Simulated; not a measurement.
# Calculations on SrCd

## 1. Relaxation

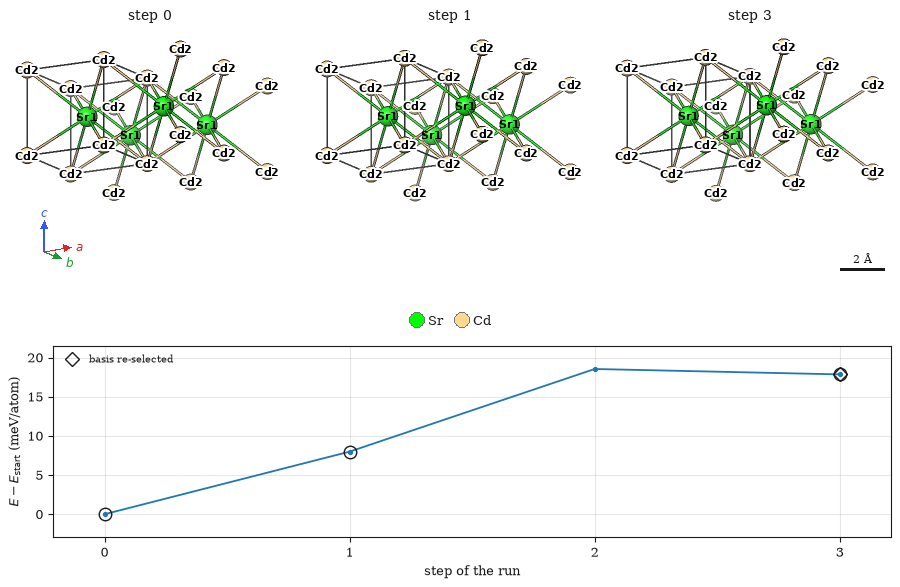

Frames of a relaxation of crystalline SrCd (set up in Pm-3m), marked on the history of the run. Style: ball-and-stick. Shown: the cell of the calculation, repeated 2 × 2 × 1 with one cell outlined, from a free direction.

Case: relaxed at -2 GPa.

Theory: DFT r2SCAN, scalar-relativistic, plane waves, PAW. (plane-wave cutoff 500 eV; k-point mesh 10 × 10 × 10; occupations gaussian; smearing width 0.1 eV; target pressure -2 GPa; no spin polarisation; cell and atoms relaxed; force threshold 0.008 eV/Å; at most 50 steps)

Q: What happens along the run?

A: The atoms keep their places relative to the cell (all moves are under 0.005 Å). Cell: a = b = c 4.070 → 4.161 Å (+2.2 %). Volume +6.8 %. Among the contacts that change: Sr1–Cd2 3.525 → 3.603 Å. The space group stays Pm-3m (No. 221). After 2 accepted moves (3 points after the start) the energy has risen by 17.8 meV per atom. With the target pressure of -2 GPa, the enthalpy E + pV changes by −10.8 meV per atom. All forces vanish by symmetry, so only the cell relaxes. Pressure: −0.49 GPa at the start and −1.92 GPa at the end. At 1 point the geometry stayed and the basis and grid were re-selected for the new cell (energy shift of 0.7 meV per atom at most each time). From step 0 to 1: volume +3.9 %, energy +8.0 meV per atom. From step 1 to 3: volume +2.8 %, energy +9.9 meV per atom.

## 2. Relaxation

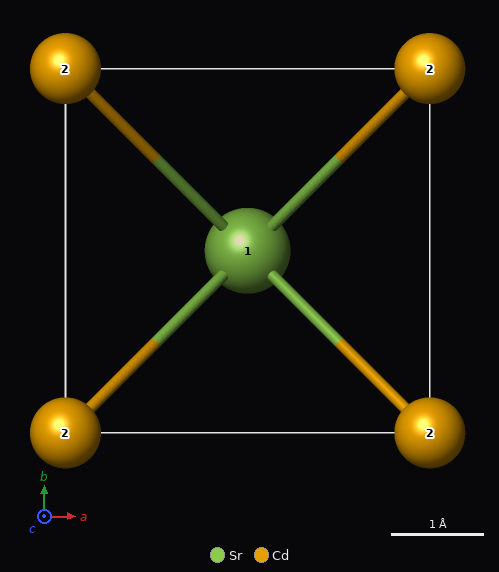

Starting structure of a crystal of SrCd (set up in Pm-3m). Style: ball-and-stick. Shown: the cell of the calculation, along the c axis.

Method: DFT r2SCAN, scalar-relativistic, plane waves, PAW.

The input:
```yaml
crystal:
  lattice:
    - [4.003, 0.0, 0.0]
    - [0.0, 4.003, 0.0]
    - [0.0, 0.0, 4.003]
  atoms:
    - { symbol: Sr, position: [0.5, 0.5, 0.5] }
    - { symbol: Cd, position: [0.0, 0.0, 0.0] }
basis:
  ecutwfc: 500
kpoints:
  mp_grid: { grid: [10, 10, 10] }
hamiltonian:
  xc: r2scan
scf:
  occupations: { method: gaussian, width: 0.1 }
output:
  forces: true
  stress: true
  eigenvalues: true
  write_density: true
  write_potential: true
  elf: true
  volumetric_format: npy
relax:
  adjacent_minimum: "off"
  f_tol: 0.005
  max_steps: 80
  cell: { stress_tol: 0.05 }
```

Run as
```bash
dft run input.yaml --threads 1 --pin off --max-ram 2560MiB --backend cpu --events-out ev --progress --plain --runs-dir out
```

Predict the outcome.

The atoms keep their places relative to the cell (all moves are under 0.005 Å). Cell: a = b = c 4.003 → 4.044 Å (+1.0 %). Volume +3.1 %. Some distances before and after: Sr1–Cd2 3.467 → 3.502 Å. The space group stays Pm-3m (No. 221). Over 2 accepted moves (3 points after the start) the energy falls by 2.8 meV per atom. All forces vanish by symmetry, so only the cell relaxes. The pressure goes from 0.89 to 0.02 GPa. At 1 point the geometry stayed and the basis and grid were re-selected for the new cell (energy shift of 0.3 meV per atom at most each time).

Step by step:

| step | E − E(0), meV/atom | pressure, GPa | volume, Å³/atom | note |
| --- | --- | --- | --- | --- |
| 0 | 0.00 | 0.89 | 32.072 |  |
| 1 | -2.32 | 0.25 | 32.784 |  |
| 2 | -2.47 | 0.01 | 33.070 |  |
| 3 | -2.76 | 0.02 | 33.070 | same geometry, new basis |

The end point in the same view:

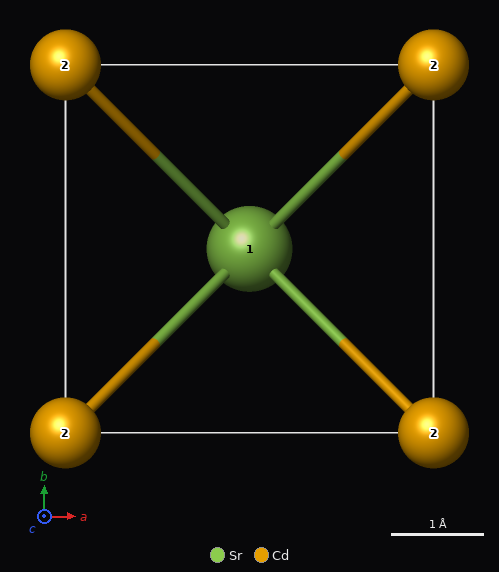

## 3. A change

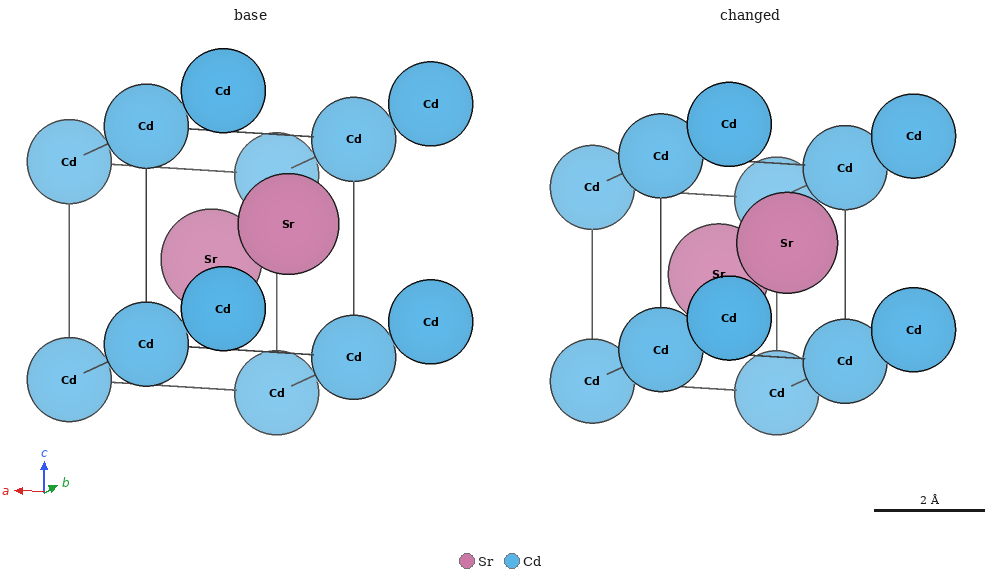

Left: solid SrCd (set up in Pm-3m). Right: the same structure after one change, at the same scale. The picture is a spheres-only view of the cell of the calculation, repeated 1 × 2 × 1 with one cell outlined, seen from a free direction.

Level of theory: DFT r2SCAN, scalar-relativistic, plane waves, PAW. Set-up: plane-wave cutoff 500 eV; occupations gaussian; smearing width 0.1 eV; no spin polarisation. The k-mesh is chosen for each cell (10×10×10, 12×12×12).

The crystal is put under a hydrostatic pressure of 20 GPa. Cell and atoms are relaxed at that pressure.

And its effect?

Answer. The volume changes by −29.9 %, with a = b = c 4.044 → 3.593 Å (−11.1 %). The atoms keep their places relative to the cell (all moves are under 0.005 Å). Among the bonded contacts that change: Cd–Sr 3.502 → 3.112 Å. The space group stays Pm-3m (No. 221). It costs 445 meV per atom. (The two runs use different k-meshes.) The pressure goes from 0.0 to 20.0 GPa.

## 4. Series

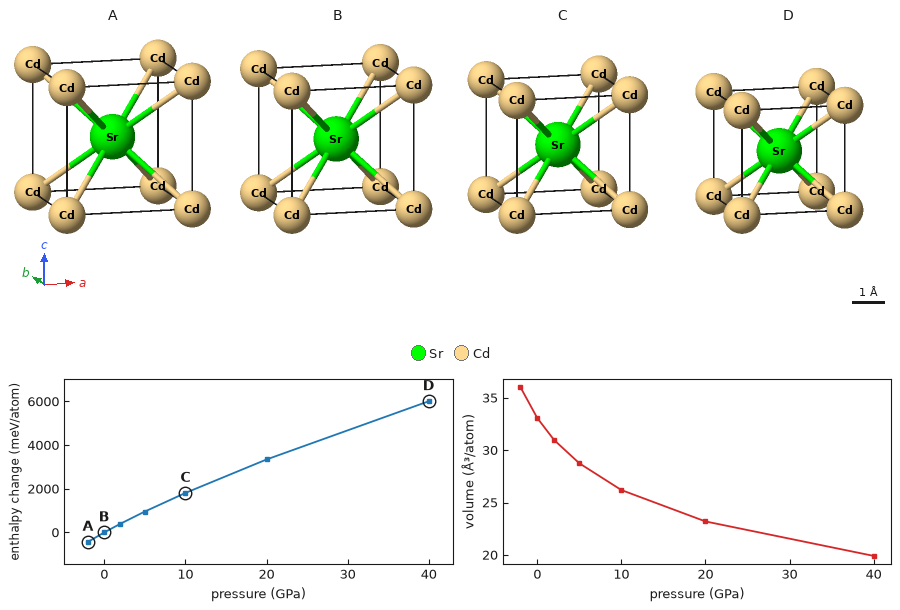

Members of a series of calculations on a crystal of SrCd (set up in Pm-3m), marked on the first curve. The picture is a ball-and-stick view of the cell of the calculation, seen slightly off an axis.

All numbers below come from DFT r2SCAN, scalar-relativistic, plane waves, PAW. (plane-wave cutoff 500 eV; occupations gaussian; smearing width 0.1 eV; no spin polarisation) The k-mesh is chosen for each cell (10×10×10, 12×12×12).

Describe the series.

The structure is relaxed at several pressures. A (pressure −2.0 GPa): enthalpy change −431 meV/atom, volume 36.01 Å³ per atom. B (pressure 0.0 GPa): enthalpy change 0.0 meV/atom, volume 33.07 Å³ per atom. C (pressure 10.0 GPa): enthalpy change 1808 meV/atom, volume 26.19 Å³ per atom. D (pressure 40.0 GPa): enthalpy change 6009 meV/atom, volume 19.91 Å³ per atom. The rest compares A with D. The drawn cell changes as follows: a = b = c 4.161 → 3.415 Å (−17.9 %); the volume changes by −44.7 %. Among the bonded contacts that change: Cd–Sr 3.603 → 2.957 Å.

Timing: 7 of the runs behind this (inputs of 2 atoms) needed 26 to 62 s of wall time each (median 41 s), on one thread of Arm Neoverse V1. Of these: r2SCAN cell relaxation, 39 s. The hosts were shared, so the times are rough. The program was a development build.
